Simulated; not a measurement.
TaRu: geometry relaxation (part 1 of 3)

TaRu (slab, 6 atoms in the cell), computed with DFT, PBEsol, plane waves, PAW, no spin polarisation.

The structure derives from an entry of the Crystallography Open Database. Some settings of this run were made unusual or wrong on purpose. The input holds or restrains some coordinates. Figures and captions count atoms from 1; the log counts them from 0 in places.

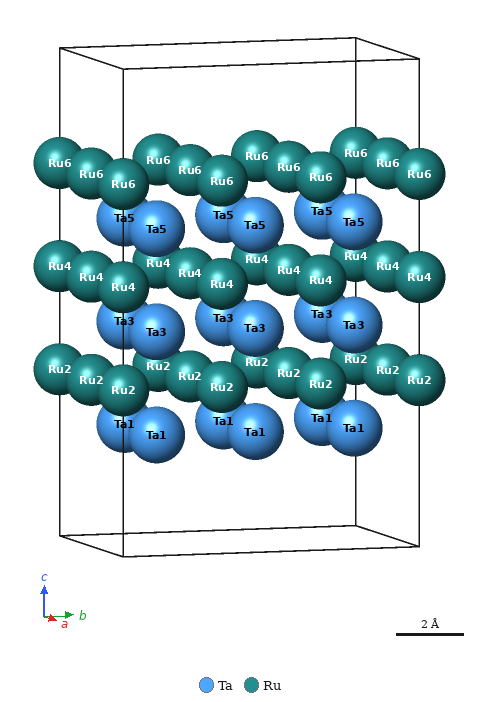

Figure 1. The structure as given in the input (spheres-only view of the 2 × 3 repeat of the cell, with the vacuum cut short, seen slightly off an axis; atoms are numbered from 1 in the order of the input). An atom can appear more than once, as a periodic image.

## Outcome

| quantity | value |
| --- | --- |
| outcome | converged under the restraints of the input |
| electrons treated | 87 |
| free energy | −46866.9804 eV |
| Fermi energy | 5.627 eV |
| gap on the k-point mesh | none (metallic) |
| final volume | 244.98 Å³ |
| largest force (length of the vector) at the end, held atoms and coordinates included | 0.540 eV/Å |
| hardware | 1 thread of Intel Xeon (Granite Rapids), 32 GiB of memory available, shared host |
| wall time | 68 s |
| peak memory | 0.57 GiB |

## Remarks

The input was spoiled on purpose: relaxation steps far too long (`relax.max_displacement`). The run converged; whether the setting changed the result can't be told without a sound run beside it.

## The input
```yaml
crystal:
  lattice:
    - [3.1398067985, 0.0, 0.0]
    - [0.0, 3.1398067985, 0.0]
    - [0.0, 0.0, 24.8495169963]
  atoms:
    - { symbol: Ta, position: [0.5, 0.5, 0.3420589624] }
    - { symbol: Ru, position: [0.0, 0.0, 0.4052353774] }
    - { symbol: Ta, position: [0.5, 0.5, 0.4684117925] }
    - { symbol: Ru, position: [0.0, 0.0, 0.5315882075] }
    - { symbol: Ta, position: [0.5, 0.5, 0.5947646226] }
    - { symbol: Ru, position: [0.0, 0.0, 0.6579410376] }
basis:
  ecutwfc: 420
kpoints:
  mp_grid: { grid: [9, 9, 1] }
hamiltonian:
  xc: pbesol
scf:
  occupations: { method: gaussian, width: 0.1 }
  max_iter: 75
output:
  forces: true
  eigenvalues: true
relax:
  adjacent_minimum: "off"
  f_tol: 0.03
  max_steps: 70
  constraints: [{ sites: [0, 1, 2] }]
  max_displacement: 5.0
efield:
  axis: 3
  dipole_correction: true
  ramp_width: 0.04
```

Launch command:
```bash
dft run input.yaml --threads 1 --pin off --max-ram 2560MiB --backend cpu --events-out ev --progress --plain --runs-dir out
```

## What the program printed
```
The last accepted step is kept in [file] (removed where the run ends without a failure and the disk answers)
Engine: dft, x86_64-unknown-linux-gnu
Pseudopotentials: kind: paw
Pseudopotential: Ta, paw, valence charge 13, recommended cutoff 420 eV (normal), Ta.paw
Pseudopotential: Ru, paw, valence charge 16, recommended cutoff 420 eV (normal), Ru.paw
Functional definition: PBEsol
  exchange = pbesol_x
  correlation = pbesol_c
Crystal: 6 atoms, lattice volume = 244.976 Å³
Basis set: ecut = 420 eV, 4819 PW (Γ), exchange–correlation on 48×48×360 points (8 copies of the dense FFT grid, shifted against one another)
Bands: 53, of which v1, the nominal top of the filled ones, is band 44 counted from 1 (43 counted from 0)
Symmetry: 8 space group operations
Space group: P4mm (ITA 99), of the structure as read, at distance tolerance 6.3e-5 Å
k-points: 15 of 81
Non-local potential: Ta, projectors of the file, l = 0: 3, l = 1: 2, l = 2: 2, l = 3: 1
Non-local potential: Ru, projectors of the file, l = 0: 3, l = 1: 2, l = 2: 2, l = 3: 1
PAW form: soft (Blöchl's): semilocal exchange-correlation on the pseudo side does not see the compensation charge
PAW frozen core: Ta, regenerated for the run's functional, and the local potential with it (the file was generated under x = pbe(κ = 0.804, μ = 0.2195149727645171), c = pbe(β = 0.06672455060314922))
PAW frozen core: Ru, regenerated for the run's functional, and the local potential with it (the file was generated under x = pbe(κ = 0.804, μ = 0.2195149727645171), c = pbe(β = 0.06672455060314922))
PAW one-centre angular grid: Ta, 590 points (default); XC on 64 Gauss nodes
PAW one-centre angular grid: Ru, 590 points (default); XC on 64 Gauss nodes
Initial density: superposition of atomic densities (neutral atoms: chi_scale 0, normalization atom), corrected by the library's trained network
Initial wavefunctions: pseudopotential atomic-orbital guess
Functional: x = pbesol(κ = 0.804, μ = 0.12345679012345678), c = pbesol(β = 0.046)
SCF iter   1: F=—  HF=-46866.654805 eV  |F-HF|=—  |Δ(HF+E_count)|=         —  Δρ=1.91e-2  dr2=1.04e1  ethr=1.77e-3  p=0.040 e·Å  D=2.97e-2 V/Å  ΔV_dip=-0.74 eV  dr2_dipole=2.32e0  V_vac-E_F(+/−)=3.98/4.71 eV  ⟨swp⟩=9.1  Hψ=3745  notcnv=0
efield: sawtooth ramp at fractional position 0.9800 (placed from the atoms, in the widest stretch of the axis that holds none; the zero of the levels goes with the place), width 0.0400; the density the first Hamiltonian is built on has a dipole p = 0.040 e·Å; the dipole correction subtracts the counter field D = 2.97e-2 V/Å, which shifts the + side's vacuum level by -0.74 eV against the − side's; the planar-averaged density in the ramp window peaks in size at 2.6e-5 e/Å³
preconditioner: auto → LDOS  [metal: Δε(μ)=0.033 eV  Ē_g=4.220 eV  σ=0.100 eV  W_gap=0.18  n_scr=54 (ndim 8)  ℏωp=14.8 eV  f_vac=0.536  D(μ)=6.83/eV (n_scr^D=52)  β→1.0]
SCF iter   2: F=—  HF=-46866.666524 eV  |F-HF|=—  |Δ(HF+E_count)|=   1.17e-2  Δρ=2.31e-2  dr2=1.46e1  ethr=1.77e-3  p=0.046 e·Å  D=3.39e-2 V/Å  ΔV_dip=-0.84 eV  dr2_dipole=5.40e0  V_vac-E_F(+/−)=4.10/4.95 eV  ⟨swp⟩=2.9  Hψ=1321  notcnv=0  defer=30
SCF iter   3: F=—  HF=-46866.432616 eV  |F-HF|=—  |Δ(HF+E_count)|=   2.34e-1  Δρ=5.50e-3  dr2=9.17e-1  ethr=1.77e-3  p=0.037 e·Å  D=2.71e-2 V/Å  ΔV_dip=-0.67 eV  dr2_dipole=5.04e-1  V_vac-E_F(+/−)=4.12/4.79 eV  ⟨swp⟩=2.0  Hψ=971  notcnv=0  defer=30
SCF iter   4: F=—  HF=-46866.428139 eV  |F-HF|=—  |Δ(HF+E_count)|=   4.48e-3  Δρ=2.19e-3  dr2=4.98e-2  ethr=1.05e-3  p=0.030 e·Å  D=2.24e-2 V/Å  ΔV_dip=-0.56 eV  dr2_dipole=8.11e-3  V_vac-E_F(+/−)=4.19/4.74 eV  ⟨swp⟩=1.1  Hψ=843  notcnv=0  defer=28
SCF iter   5: F=—  HF=-46866.427920 eV  |F-HF|=—  |Δ(HF+E_count)|=   2.19e-4  Δρ=4.94e-4  dr2=2.73e-3  ethr=5.73e-5  p=0.027 e·Å  D=1.99e-2 V/Å  ΔV_dip=-0.50 eV  dr2_dipole=1.81e-3  V_vac-E_F(+/−)=4.23/4.73 eV  ⟨swp⟩=1.6  Hψ=921  notcnv=0  defer=26
SCF iter   6: F=—  HF=-46866.428136 eV  |F-HF|=—  |Δ(HF+E_count)|=   2.16e-4  Δρ=4.18e-4  dr2=6.99e-4  ethr=3.14e-6  p=0.024 e·Å  D=1.80e-2 V/Å  ΔV_dip=-0.45 eV  dr2_dipole=1.84e-4  V_vac-E_F(+/−)=4.26/4.71 eV  ⟨swp⟩=2.4  Hψ=1126  notcnv=0  defer=26
SCF iter   7: F=—  HF=-46866.428087 eV  |F-HF|=—  |Δ(HF+E_count)|=   4.94e-5  Δρ=8.86e-5  dr2=3.81e-5  ethr=8.03e-7  p=0.024 e·Å  D=1.75e-2 V/Å  ΔV_dip=-0.43 eV  dr2_dipole=8.08e-6  V_vac-E_F(+/−)=4.27/4.71 eV  ⟨swp⟩=2.0  Hψ=944  notcnv=0  defer=26
SCF iter   8: F=—  HF=-46866.428099 eV  |F-HF|=—  |Δ(HF+E_count)|=   1.18e-5  Δρ=8.54e-5  dr2=5.89e-5  ethr=2.59e-8  p=0.023 e·Å  D=1.69e-2 V/Å  ΔV_dip=-0.42 eV  dr2_dipole=5.85e-7  V_vac-E_F(+/−)=4.28/4.70 eV  ⟨swp⟩=14.0  Hψ=4154  notcnv=0
SCF iter   9: F=-46866.428068 eV  HF=-46866.428095 eV  |F-HF|=2.66e-5  |Δ(HF+E_count)|=   3.86e-6  Δρ=2.80e-5  dr2=2.14e-5  ethr=2.59e-8  p=0.022 e·Å  D=1.65e-2 V/Å  ΔV_dip=-0.41 eV  dr2_dipole=7.64e-6  V_vac-E_F(+/−)=4.29/4.70 eV  ⟨swp⟩=6.0  Hψ=3395  notcnv=0
SCF 1 converged in 9 iterations: F = -46866.428068 eV  dr2 = 2.14e-5
  greatest PAW one-centre occupation: 1.000 electrons in one spin orbital (limit 2), on the Ta atom at site 4 (counted from 0), in its partial waves of l = 0
relax step   1: F+E_penalty+E_count = -46866.42806836 eV  Δ(F+E_penalty+E_count) = +0.000e0 eV  max|allowed force component| = 2.737e0 eV/Å  Δτ_max = 0.0000 Å  (9 SCF iters, dr2 threshold 2.25e-5 eV, accepted)
Initial density: handed on by an earlier stage of this run
Initial wavefunctions: those handed on with the density
SCF iter   1: F=—  HF=-46866.258964 eV  |F-HF|=—  |Δ(HF+E_count)|=         —  Δρ=3.60e-2  dr2=7.29e0  ethr=3.10e-3  p=0.022 e·Å  D=1.65e-2 V/Å  ΔV_dip=-0.41 eV  dr2_dipole=9.67e-2  V_vac-E_F(+/−)=4.33/4.74 eV  ⟨swp⟩=7.1  Hψ=3090  notcnv=0  defer=12
efield: sawtooth ramp at fractional position 0.9800 (handed on by an earlier solve), width 0.0400; the density the first Hamiltonian is built on has a dipole p = 0.022 e·Å; the dipole correction subtracts the counter field D = 1.65e-2 V/Å, which shifts the + side's vacuum level by -0.41 eV against the − side's; the planar-averaged density in the ramp window peaks in size at 1.6e-6 e/Å³
preconditioner: auto → LDOS  [metal: Δε(μ)=0.004 eV  Ē_g=4.753 eV  σ=0.100 eV  W_gap=0.02  n_scr=54 (ndim 8)  ℏωp=14.8 eV  f_vac=0.560  D(μ)=8.78/eV (n_scr^D=72)  β→1.0]
SCF iter   2: F=—  HF=-46866.412782 eV  |F-HF|=—  |Δ(HF+E_count)|=   1.54e-1  Δρ=3.76e-2  dr2=8.80e0  ethr=3.10e-3  p=0.045 e·Å  D=3.33e-2 V/Å  ΔV_dip=-0.83 eV  dr2_dipole=1.59e0  V_vac-E_F(+/−)=3.86/4.69 eV  ⟨swp⟩=3.4  Hψ=1819  notcnv=0  defer=28
SCF iter   3: F=—  HF=-46865.592590 eV  |F-HF|=—  |Δ(HF+E_count)|=   8.20e-1  Δρ=5.39e-3  dr2=4.73e-1  ethr=3.10e-3  p=0.030 e·Å  D=2.21e-2 V/Å  ΔV_dip=-0.55 eV  dr2_dipole=1.88e-1  V_vac-E_F(+/−)=4.14/4.69 eV  ⟨swp⟩=2.7  Hψ=1402  notcnv=0  defer=28
SCF iter   4: F=—  HF=-46865.590010 eV  |F-HF|=—  |Δ(HF+E_count)|=   2.58e-3  Δρ=3.89e-3  dr2=1.40e-1  ethr=5.43e-4  p=0.025 e·Å  D=1.87e-2 V/Å  ΔV_dip=-0.47 eV  dr2_dipole=5.05e-2  V_vac-E_F(+/−)=4.21/4.67 eV  ⟨swp⟩=2.1  Hψ=1255  notcnv=0  defer=28
SCF iter   5: F=—  HF=-46865.584269 eV  |F-HF|=—  |Δ(HF+E_count)|=   5.74e-3  Δρ=9.91e-4  dr2=9.60e-3  ethr=1.61e-4  p=0.021 e·Å  D=1.58e-2 V/Å  ΔV_dip=-0.39 eV  dr2_dipole=2.85e-3  V_vac-E_F(+/−)=4.26/4.66 eV  ⟨swp⟩=2.1  Hψ=1098  notcnv=0  defer=28
SCF iter   6: F=—  HF=-46865.583966 eV  |F-HF|=—  |Δ(HF+E_count)|=   3.03e-4  Δρ=2.36e-4  dr2=1.32e-4  ethr=1.10e-5  p=0.022 e·Å  D=1.61e-2 V/Å  ΔV_dip=-0.40 eV  dr2_dipole=6.68e-7  V_vac-E_F(+/−)=4.25/4.66 eV  ⟨swp⟩=2.3  Hψ=1349  notcnv=0  defer=28
SCF iter   7: F=—  HF=-46865.584093 eV  |F-HF|=—  |Δ(HF+E_count)|=   1.27e-4  Δρ=8.59e-5  dr2=3.29e-5  ethr=1.52e-7  p=0.022 e·Å  D=1.59e-2 V/Å  ΔV_dip=-0.40 eV  dr2_dipole=4.78e-7  V_vac-E_F(+/−)=4.26/4.65 eV  ⟨swp⟩=2.9  Hψ=1355  notcnv=0  defer=28
SCF iter   8: F=-46865.584095 eV  HF=-46865.584109 eV  |F-HF|=1.45e-5  |Δ(HF+E_count)|=   1.60e-5  Δρ=4.67e-5  dr2=1.45e-5  ethr=3.78e-8  p=0.021 e·Å  D=1.58e-2 V/Å  ΔV_dip=-0.39 eV  dr2_dipole=3.24e-6  V_vac-E_F(+/−)=4.26/4.65 eV  ⟨swp⟩=15.5  Hψ=3815  notcnv=0
SCF 2 converged in 8 iterations: F = -46865.584095 eV  dr2 = 1.45e-5
  greatest PAW one-centre occupation: 1.000 electrons in one spin orbital (limit 2), on the Ru atom at site 5 (counted from 0), in its partial waves of l = 0
relax step   2: F+E_penalty+E_count = -46865.58409453 eV  Δ(F+E_penalty+E_count) = +8.440e-1 eV  max|allowed force component| = 6.661e0 eV/Å  Δτ_max = 0.6382 Å  (8 SCF iters, dr2 threshold 1.00e-4 eV, rejected (line search))
SCF iter   1: F=—  HF=-46867.147462 eV  |F-HF|=—  |Δ(HF+E_count)|=         —  Δρ=1.94e-2  dr2=2.78e0  ethr=3.10e-3  p=0.021 e·Å  D=1.58e-2 V/Å  ΔV_dip=-0.39 eV  dr2_dipole=5.90e-3  V_vac-E_F(+/−)=4.23/4.62 eV  ⟨swp⟩=6.0  Hψ=2140  notcnv=0  defer=15
efield: sawtooth ramp at fractional position 0.9800 (handed on by an earlier solve), width 0.0400; the density the first Hamiltonian is built on has a dipole p = 0.021 e·Å; the dipole correction subtracts the counter field D = 1.58e-2 V/Å, which shifts the + side's vacuum level by -0.39 eV against the − side's; the planar-averaged density in the ramp window peaks in size at 1.8e-6 e/Å³
preconditioner: auto → LDOS  [metal: Δε(μ)=0.015 eV  Ē_g=4.512 eV  σ=0.100 eV  W_gap=0.08  n_scr=54 (ndim 8)  ℏωp=14.8 eV  f_vac=0.547  D(μ)=8.24/eV (n_scr^D=62)  β→1.0]
SCF iter   2: F=—  HF=-46867.720306 eV  |F-HF|=—  |Δ(HF+E_count)|=   5.73e-1  Δρ=3.67e-2  dr2=1.12e1  ethr=3.10e-3  p=0.014 e·Å  D=1.07e-2 V/Å  ΔV_dip=-0.27 eV  dr2_dipole=1.08e0  V_vac-E_F(+/−)=4.40/4.67 eV  ⟨swp⟩=3.7  Hψ=1453  notcnv=0  defer=33  recentre
SCF iter   3: F=—  HF=-46866.984937 eV  |F-HF|=—  |Δ(HF+E_count)|=   7.35e-1  Δρ=1.00e-2  dr2=7.77e-1  ethr=3.10e-3  p=0.021 e·Å  D=1.54e-2 V/Å  ΔV_dip=-0.38 eV  dr2_dipole=3.41e-4  V_vac-E_F(+/−)=4.27/4.65 eV  ⟨swp⟩=3.5  Hψ=1429  notcnv=0  defer=27
SCF iter   4: F=—  HF=-46866.922959 eV  |F-HF|=—  |Δ(HF+E_count)|=   6.20e-2  Δρ=1.43e-3  dr2=3.23e-2  ethr=8.94e-4  p=0.021 e·Å  D=1.57e-2 V/Å  ΔV_dip=-0.39 eV  dr2_dipole=1.07e-2  V_vac-E_F(+/−)=4.28/4.68 eV  ⟨swp⟩=2.2  Hψ=1165  notcnv=0  defer=28
SCF iter   5: F=—  HF=-46866.920583 eV  |F-HF|=—  |Δ(HF+E_count)|=   2.38e-3  Δρ=5.90e-4  dr2=6.03e-3  ethr=3.71e-5  p=0.022 e·Å  D=1.60e-2 V/Å  ΔV_dip=-0.40 eV  dr2_dipole=2.59e-3  V_vac-E_F(+/−)=4.28/4.68 eV  ⟨swp⟩=2.0  Hψ=1029  notcnv=0  defer=28
SCF iter   6: F=—  HF=-46866.920832 eV  |F-HF|=—  |Δ(HF+E_count)|=   2.50e-4  Δρ=4.31e-4  dr2=1.15e-3  ethr=6.93e-6  p=0.023 e·Å  D=1.68e-2 V/Å  ΔV_dip=-0.42 eV  dr2_dipole=1.08e-4  V_vac-E_F(+/−)=4.26/4.67 eV  ⟨swp⟩=1.8  Hψ=874  notcnv=0  defer=28
SCF iter   7: F=—  HF=-46866.920783 eV  |F-HF|=—  |Δ(HF+E_count)|=   4.96e-5  Δρ=1.07e-4  dr2=4.44e-5  ethr=1.32e-6  p=0.023 e·Å  D=1.69e-2 V/Å  ΔV_dip=-0.42 eV  dr2_dipole=1.44e-6  V_vac-E_F(+/−)=4.25/4.67 eV  ⟨swp⟩=2.1  Hψ=1071  notcnv=0  defer=28
SCF iter   8: F=—  HF=-46866.920904 eV  |F-HF|=—  |Δ(HF+E_count)|=   1.21e-4  Δρ=3.78e-5  dr2=8.42e-6  ethr=5.11e-8  p=0.023 e·Å  D=1.70e-2 V/Å  ΔV_dip=-0.42 eV  dr2_dipole=7.00e-7  V_vac-E_F(+/−)=4.25/4.67 eV  ⟨swp⟩=2.1  Hψ=1278  notcnv=0  defer=29
SCF iter   9: F=—  HF=-46866.920907 eV  |F-HF|=—  |Δ(HF+E_count)|=   2.73e-6  Δρ=1.52e-5  dr2=1.83e-6  ethr=9.68e-9  p=0.023 e·Å  D=1.70e-2 V/Å  ΔV_dip=-0.42 eV  dr2_dipole=1.12e-7  V_vac-E_F(+/−)=4.25/4.67 eV  ⟨swp⟩=1.7  Hψ=872  notcnv=0  defer=30
SCF iter  10: F=-46866.920907 eV  HF=-46866.920907 eV  |F-HF|=7.52e-9  |Δ(HF+E_count)|=   5.80e-7  Δρ=3.38e-6  dr2=5.47e-8  ethr=1.15e-10  p=0.023 e·Å  D=1.71e-2 V/Å  ΔV_dip=-0.42 eV  dr2_dipole=4.54e-11  V_vac-E_F(+/−)=4.25/4.67 eV  ⟨swp⟩=14.2  Hψ=4335  notcnv=0
SCF 3 converged in 10 iterations: F = -46866.920907 eV  dr2 = 5.47e-8
relax step   3: F+E_penalty+E_count = -46866.92090717 eV  Δ(F+E_penalty+E_count) = -4.928e-1 eV  max|allowed force component| = 1.251e0 eV/Å  Δτ_max = 0.3104 Å  (10 SCF iters, accepted)
SCF iter   1: F=—  HF=-46866.987387 eV  |F-HF|=—  |Δ(HF+E_count)|=         —  Δρ=4.92e-3  dr2=7.63e-2  ethr=2.30e-3  p=0.023 e·Å  D=1.71e-2 V/Å  ΔV_dip=-0.42 eV  dr2_dipole=4.73e-3  V_vac-E_F(+/−)=4.25/4.67 eV  ⟨swp⟩=3.8  Hψ=1446  notcnv=0  defer=31
efield: sawtooth ramp at fractional position 0.9800 (handed on by an earlier solve), width 0.0400; the density the first Hamiltonian is built on has a dipole p = 0.023 e·Å; the dipole correction subtracts the counter field D = 1.71e-2 V/Å, which shifts the + side's vacuum level by -0.42 eV against the − side's; the planar-averaged density in the ramp window peaks in size at 3.0e-6 e/Å³
preconditioner: auto → LDOS  [metal: Δε(μ)=0.017 eV  Ē_g=4.445 eV  σ=0.100 eV  W_gap=0.10  n_scr=54 (ndim 8)  ℏωp=14.8 eV  f_vac=0.546  D(μ)=9.15/eV (n_scr^D=72)  β→1.0]
SCF iter   2: F=—  HF=-46866.984085 eV  |F-HF|=—  |Δ(HF+E_count)|=   3.30e-3  Δρ=2.58e-3  dr2=5.44e-2  ethr=8.77e-5  p=0.023 e·Å  D=1.67e-2 V/Å  ΔV_dip=-0.41 eV  dr2_dipole=1.96e-3  V_vac-E_F(+/−)=4.26/4.68 eV  ⟨swp⟩=2.5  Hψ=1305  notcnv=0  defer=28
SCF iter   3: F=—  HF=-46866.979798 eV  |F-HF|=—  |Δ(HF+E_count)|=   4.29e-3  Δρ=1.56e-3  dr2=1.64e-2  ethr=6.26e-5  p=0.023 e·Å  D=1.74e-2 V/Å  ΔV_dip=-0.43 eV  dr2_dipole=1.05e-3  V_vac-E_F(+/−)=4.24/4.68 eV  ⟨swp⟩=2.0  Hψ=1040  notcnv=0  defer=28
SCF iter   4: F=—  HF=-46866.978494 eV  |F-HF|=—  |Δ(HF+E_count)|=   1.30e-3  Δρ=3.19e-4  dr2=4.21e-4  ethr=1.88e-5  p=0.024 e·Å  D=1.74e-2 V/Å  ΔV_dip=-0.43 eV  dr2_dipole=1.86e-6  V_vac-E_F(+/−)=4.24/4.68 eV  ⟨swp⟩=2.1  Hψ=1047  notcnv=0  defer=28
SCF iter   5: F=—  HF=-46866.978375 eV  |F-HF|=—  |Δ(HF+E_count)|=   1.19e-4  Δρ=1.07e-4  dr2=5.11e-5  ethr=4.84e-7  p=0.023 e·Å  D=1.74e-2 V/Å  ΔV_dip=-0.43 eV  dr2_dipole=2.02e-6  V_vac-E_F(+/−)=4.24/4.68 eV  ⟨swp⟩=3.0  Hψ=1271  notcnv=0  defer=28
SCF iter   6: F=-46866.978370 eV  HF=-46866.978375 eV  |F-HF|=4.29e-6  |Δ(HF+E_count)|=   6.44e-7  Δρ=3.62e-5  dr2=9.09e-6  ethr=5.87e-8  p=0.024 e·Å  D=1.74e-2 V/Å  ΔV_dip=-0.43 eV  dr2_dipole=3.13e-8  V_vac-E_F(+/−)=4.24/4.68 eV  ⟨swp⟩=13.9  Hψ=3702  notcnv=0
SCF 4 converged in 6 iterations: F = -46866.978370 eV  dr2 = 9.09e-6
relax step   4: F+E_penalty+E_count = -46866.97837027 eV  Δ(F+E_penalty+E_count) = -5.746e-2 eV  max|allowed force component| = 1.668e-1 eV/Å  Δτ_max = 0.0554 Å  (6 SCF iters, dr2 threshold 9.79e-5 eV, accepted)
```
